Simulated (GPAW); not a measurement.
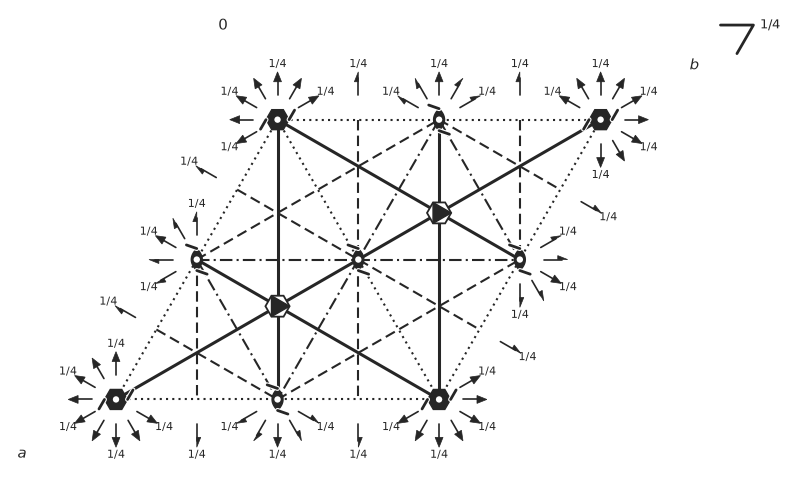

Symmetry elements of a space group, projected down c, computed from the operations of a computed or model structure of composition TaS2.

Symbols follow the International Tables: origin at the upper left, the third axis towards the viewer; heavy, dashed, dotted, dash-dotted and dash-dot-dot lines are mirror, in-plane glide, out-of-plane glide, diagonal (n; with arrows d) and double (e) glide planes seen edge on; arrows at the rim are 2 (full head) and 2₁ (half head) axes in the plane; the corner sign is a plane parallel to the page; fractions are heights. Handed screw axes carry their printed symbol instead of tails.

Question: Identify the space group.

Answer: P6₃/mmc (No. 194); primitive hexagonal, point group 6/mmm, 24 general positions a cell.

Question: List the elements shown.

Answer: −6 axes along c at (1/3, 2/3), (2/3, 1/3); 6₃ axes along c at (0, 0); 2₁ axes along c at (0, 1/2), (1/2, 0), (1/2, 1/2); inversion centres at (0, 0), (0, 1/2), (1/2, 0), (1/2, 1/2); mirror planes holding c and [1 2 0] or [2 1 0] or [−1 1 0]; in-plane glide planes holding c and [1 2 0] or [2 1 0] or [−1 1 0]; c glide planes normal to a*, at x = 0; n glide planes normal to a*, at x = 1/2; c glide planes normal to b*, at y = 0; n glide planes normal to b*, at y = 1/2; c glide planes holding c and [1 1 0]; diagonal glide planes holding c and [1 1 0]; a mirror plane normal to c at height 1/4; 2 axes along [1 1 0] at height 0; 2 axes along [1 2 0] at height 1/4; 2 axes along [2 1 0] at height 1/4; 2 axes along [−1 1 0] at height 1/4; 2 axes along a at height 0; 2 axes along b at height 0; 2₁ axes along [1 1 0] at height 0; 2₁ axes along [1 2 0] at height 1/4; 2₁ axes along [2 1 0] at height 1/4; 2₁ axes along [−1 1 0] at height 1/4; 2₁ axes along a at height 0; 2₁ axes along b at height 0. Heights repeat every half period; positions are (a, b) fractions, modulo 1.

Question: Write the general positions (in any order).

Answer: x, y, z; −x, −y, −z; x−y, x, z+1/2; −x+y, −x, −z+1/2; −y, x−y, z; y, −x+y, −z; −x, −y, z+1/2; x, y, −z+1/2; −x+y, −x, z; x−y, x, −z; y, −x+y, z+1/2; −y, x−y, −z+1/2; −y, −x, −z+1/2; y, x, z+1/2; −x, −x+y, −z; x, x−y, z; −x+y, y, −z+1/2; x−y, −y, z+1/2; y, x, −z; −y, −x, z; x, x−y, −z+1/2; −x, −x+y, z+1/2; x−y, −y, −z; −x+y, y, z

Timing: a run of the PBE single point behind this (6 atoms in its input) took 1.8 min on one thread of Arm Neoverse V1. The host was shared with other jobs, which can slow a run.
